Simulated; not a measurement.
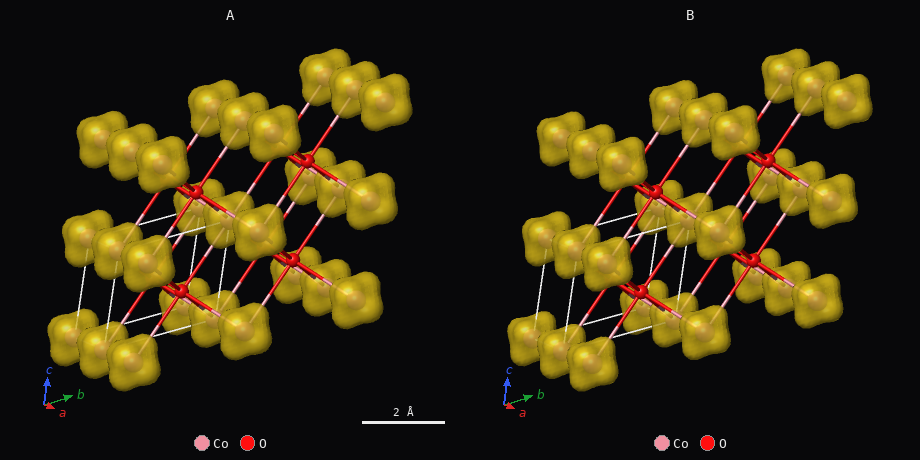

Figure. CoO. Spin density of two self-consistent states of the same cell, at +0.3 (yellow) and −0.3 e/Å³ (cyan).

Space group R-3m; a cell that goes back to a database of computed crystals (as listed there, or changed since), not necessarily the ambient phase; computed pressure about −21 GPa in this cell; spin-polarised.

Method: Kohn-Sham DFT of a periodic cell, PBEsol, built-in PAW.

The density is the valence pseudo-density of a PAW calculation; it isn't the true density close to the nuclei.

```
Co O
1.0
     1.50547    0.86918    2.43993
    -1.50547    0.86918    2.43993
     0.00000   -1.73837    2.43993
Co O
1 1
Direct
  0.00000 0.00000 0.00000
  0.50000 0.50000 0.50000
```

Question: Which magnetic state is the more stable, and how do they differ?

Answer: State A: parallel main moments, as they must be, since the calculation's own cell holds one magnetic site; Co: +1.8 μB in one cell of 2 atoms, with smaller moments on O (up to +0.10 μB). State B: parallel main moments, as they must be, since the calculation's own cell holds one magnetic site; Co: +1.4 μB in one cell of 2 atoms. State A lies lower by 59 meV per atom.

Run times: of two timed runs behind this (PBEsol single point; inputs of 2 atoms), the shorter took 2.7 s of wall time and the longer 4.3 s, on 2 threads of Intel Xeon Platinum 8488C (Sapphire Rapids). The hosts were shared, so the times are rough. The program was a development build.
